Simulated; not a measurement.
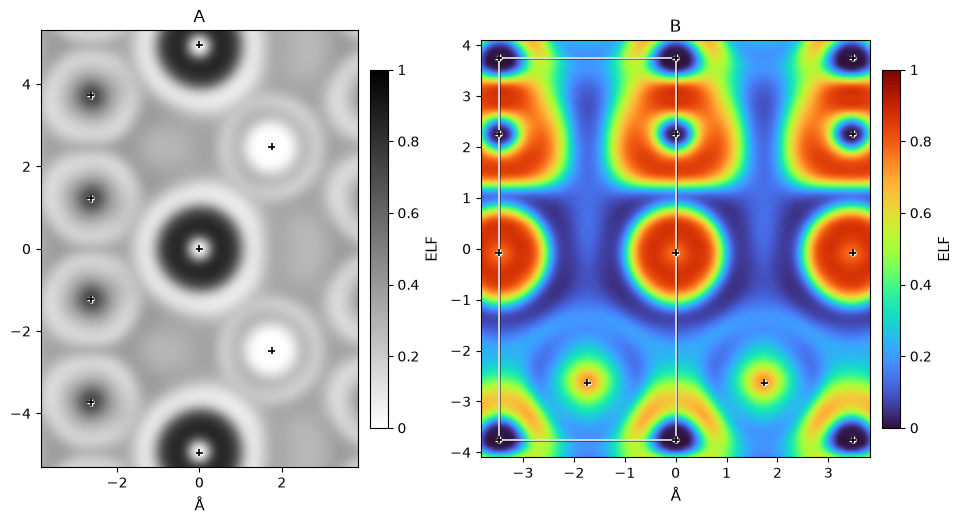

The ELF of 2 systems, each on a plane through atoms (crosses mark nuclei in the plane).

Computed with an electronic-structure code, DFT r2SCAN, scalar-relativistic, plane waves, PAW.

System 1: LuNiBC, the (100) plane of the conventional cell. Space group P4/nmm; a structure from a database of computed crystals, not necessarily the ambient phase; computed without spin polarisation.

System 2: GdInNi4, the (011) plane of the conventional cell. Space group F-43m; a structure from a database of computed crystals, not necessarily the ambient phase; spin-polarised.

```
Gd In Ni
1.0
     7.00984    0.00000    0.00000
     0.00000    7.00984    0.00000
     0.00000    0.00000    7.00984
Gd In Ni
4 4 16
Direct
  0.00000 0.00000 0.00000
  0.50000 0.50000 0.00000
  0.50000 0.00000 0.50000
  0.00000 0.50000 0.50000
  0.75000 0.25000 0.25000
  0.25000 0.75000 0.25000
  0.25000 0.25000 0.75000
  0.75000 0.75000 0.75000
  0.62373 0.12373 0.87627
  0.12373 0.62373 0.87627
  0.12373 0.12373 0.37627
  0.62373 0.62373 0.37627
  0.62373 0.87627 0.12373
  0.12373 0.37627 0.12373
  0.12373 0.87627 0.62373
  0.62373 0.37627 0.62373
  0.37627 0.87627 0.87627
  0.87627 0.37627 0.87627
  0.87627 0.87627 0.37627
  0.37627 0.37627 0.37627
  0.37627 0.12373 0.12373
  0.87627 0.62373 0.12373
  0.87627 0.12373 0.62373
  0.37627 0.62373 0.62373
```

> Match each panel to its system.

Panel A is system 2, GdInNi4: the plane holds Gd, In and Ni. Ni–Ni (2.45 Å): the ELF is about 0.30 at the midpoint (no localised pair shows between them). Panel B is system 1, LuNiBC: the plane holds B, C, Lu and Ni. B–C (1.49 Å): the ELF peaks at about 0.85 between the atoms.

Wall time of the runs: r2SCAN cell relaxation (8 atoms), 56 s on 8 threads of Arm Neoverse V2; r2SCAN single point (24 atoms), 1.8 min on 8 threads of Arm Neoverse V1. Launch command: `dft run input.yaml --threads 8 --pin off --max-ram 14336MiB --backend cpu --events-out ev --progress --plain --runs-dir out`. The times give a sense of scale, and aren't a controlled comparison. The hosts were shared, and the program was a development build.
